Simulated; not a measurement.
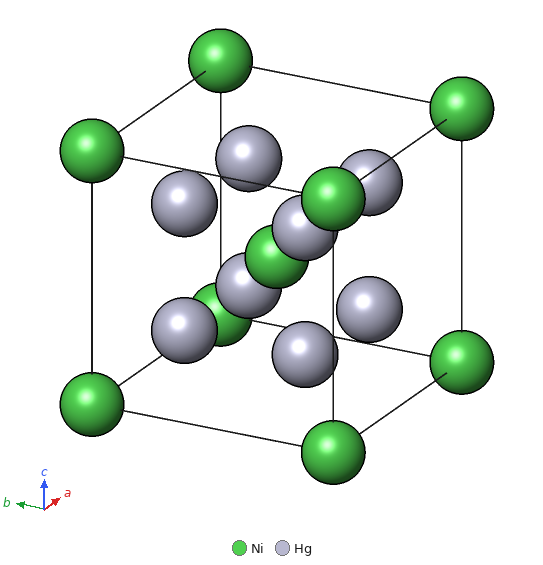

The crystal in a spheres-only representation, seen from a general direction. Atoms at the boundary of the conventional unit cell (the box) are drawn once for each face, edge or corner they touch.

What is this?

The material is NiHg₄. The symmetry is that of Im-3m (No. 229), on a body-centred cubic lattice. The cell has 10 atoms, namely 2 Ni, 8 Hg. Each Ni has eight Hg in a cubic arrangement. Hg bonds to two Ni in a linear arrangement.

The structure comes from a structure listed in the Materials Project. The picture shows the end point of a geometry optimisation with DFT PBE+D3(BJ), scalar-relativistic, plane waves, PAW.

The PBE+D3(BJ) cell relaxation behind this (5 atoms in its input) took 54 s on one thread of Arm Neoverse V2. The host was shared, and the program was a development build.
